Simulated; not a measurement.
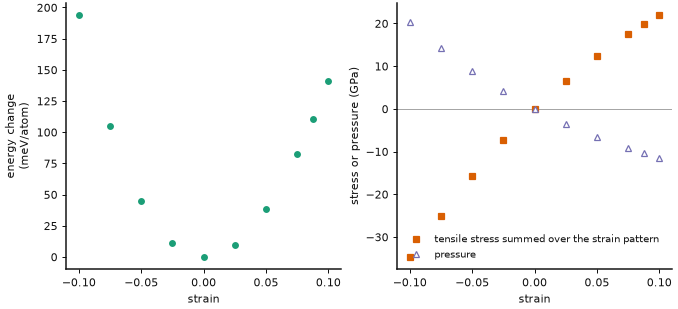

The figure shows the energy change, tensile stress summed over the strain pattern and pressure against strain for MoS₂, space group P-6m2 (No. 187).

Structure:
```yaml
crystal:
  lattice:
    - [3.14972, 0.00000, 0.00000]
    - [-1.57486, 2.72774, 0.00000]
    - [0.00000, 0.00000, 6.64754]
  atoms:
    - { symbol: Mo, position: [0.00000, 0.00000, 0.00000] }
    - { symbol: S, position: [0.33333, 0.66667, 0.23567] }
    - { symbol: S, position: [0.33333, 0.66667, 0.76433] }
```

How it was computed, with an electronic-structure code: homogeneous strain of a crystal along one Voigt pattern with engineering shear, fractional coordinates fixed, by plane-wave density functional theory with PAW datasets, free energies less that of the undisturbed cell, pressure positive in compression; scalar-relativistic. Level: PBE with D3(BJ), no spin polarisation.

```tsv
setting	value
wave cutoff	420 eV
k mesh	12×12×4
occupations	Gaussian
smearing width	0.05 eV
k shift	(0, 0, 0) (mesh steps)
start	relaxed
strain pattern	(0, 0, 1, 0, 0, 0) (xx yy zz yz xz xy with engineering shear)
```

**Is the starting structure at a minimum along this coordinate?**

Yes: the energy rises on both sides of the starting structure, which is therefore a minimum along this path.

**How does the tensile stress summed over the strain pattern vary with strain?**

It rises from −34.7 GPa at strain −0.1000 to 21.9 GPa at 0.1000, and changes sign near 0.000.

Keep in mind: gap closes along the scan on a mesh chosen for the insulator.

Cost: 10 of the runs behind this (PBE+D3(BJ) single point; inputs of 3 atoms) took 1.3 to 1.6 s of wall time each (median 1.4 s), on one thread of AMD EPYC 9R45 (Zen 5). Launch command: `dft run input.yaml --threads 1 --pin off --max-ram 2560MiB --backend cpu --events-out ev --progress --plain --runs-dir out`. The hosts were shared, and the program was a development build.
